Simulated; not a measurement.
System: Li2BeSiO4, space group Pc, 16 atoms in the cell, a database entry, rescaled.

```
Li Be Si O
1.0
     4.72621    0.00000    0.00000
     0.00000    4.99887    0.00000
    -0.03566    0.00000    6.19042
Li Be Si O
4 2 2 8
Direct
  0.00000 0.16200 0.56000
  0.50000 0.83800 0.06000
  0.50000 0.32500 0.73500
  0.00000 0.67500 0.23500
  0.52000 0.33000 0.24500
  0.02000 0.67000 0.74500
  0.00000 0.17000 0.00000
  0.50000 0.83000 0.50000
  0.35500 0.16000 0.05000
  0.85500 0.84000 0.55000
  0.42000 0.15000 0.45500
  0.92000 0.85000 0.95500
  0.42000 0.65000 0.23500
  0.92000 0.35000 0.73500
  0.84500 0.34500 0.20500
  0.34500 0.65500 0.70500
```

Computed with an electronic-structure code: DFT with PBE, PAW plane waves, no spin polarisation, 5×5×4 k mesh, 420 eV cutoff.

Predict the main features of the density of states.

There is a gap; over the k points computed it is 4.78 eV. By projected weight, the top eV of the valence band is O 2p almost alone; the bottom eV of the conduction band is Li 2s (30 %), O 2s (25 %), O 2p (20 %) and Si 3s (15 %). The upper group of valence states starts about 4.9 eV under the valence-band top, with a gap beneath it; it holds about 44 electrons a cell. The tallest peak in the window is at −0.6 eV; by projected weight it is O 2p almost alone.

The atoms aren't at rest in this cell (largest force 7.5 eV/Å), so the relaxed material can differ.

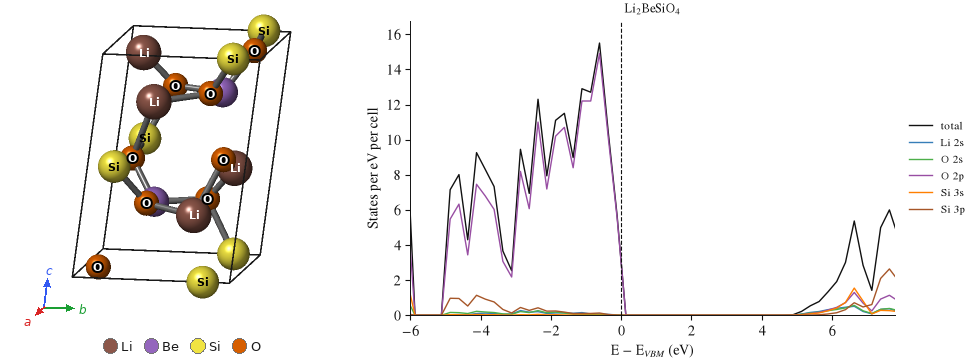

Density of states, beside the structure. Energies are counted from the top of the valence band. The partial curves are projected on Löwdin-orthogonalised atomic shells.

The run behind this (16 atoms in its input) needed 5.2 min (wall time) on one thread (processor not recorded). The program was a development build.
